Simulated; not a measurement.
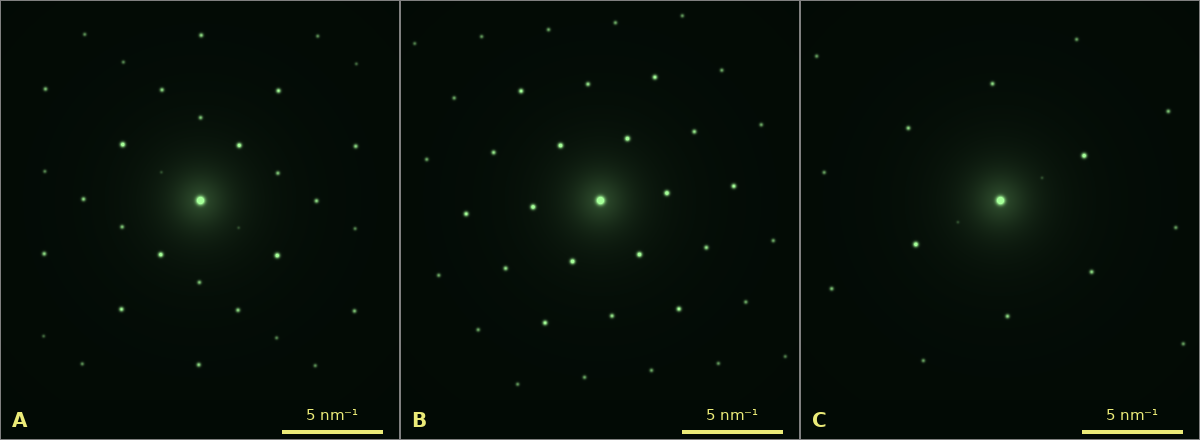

Kinematic zone-axis patterns, calculated for 120 keV electrons with B = 0.5 Å².

All three come from BaZrO3, space group Pm-3m (No. 221), a = 4.21 Å. Structure: the geometry relaxed with DFT, PAW plane waves, r2scan, spin-orbit.

```
O Ba Zr
1.0
     4.20505    0.00000    0.00000
     0.00000    4.20505    0.00000
     0.00000    0.00000    4.20505
O Ba Zr
3 1 1
Direct
  0.00000 0.50000 0.50000
  0.50000 0.00000 0.50000
  0.50000 0.50000 0.00000
  0.00000 0.00000 0.00000
  0.50000 0.50000 0.50000
```

**Assign the zone axes [110], [111], [210] to A, B and C.**

A is [110]: rectangular net of 0 0 1 (weak) at d = 4.21 Å and 1 -1 0 at d = 2.97 Å, at 90.0°. B is [111]: hexagonal net of -1 1 0 at d = 2.97 Å and -1 0 1 at d = 2.97 Å, at 60.0°. C is [210]: rectangular net of 0 0 1 (weak) at d = 4.21 Å and 1 -2 0 (itself too weak to see) at d = 1.88 Å, at 90.0°.

Timing: the run behind this (5 atoms in its input) took 1.9 min of wall time on 2 threads (processor not recorded). The command was `dft run input.yaml --threads 2 --pin off --max-ram 3584MiB --backend cpu --events-out ev --progress --plain --runs-dir out`. The program was a development build.
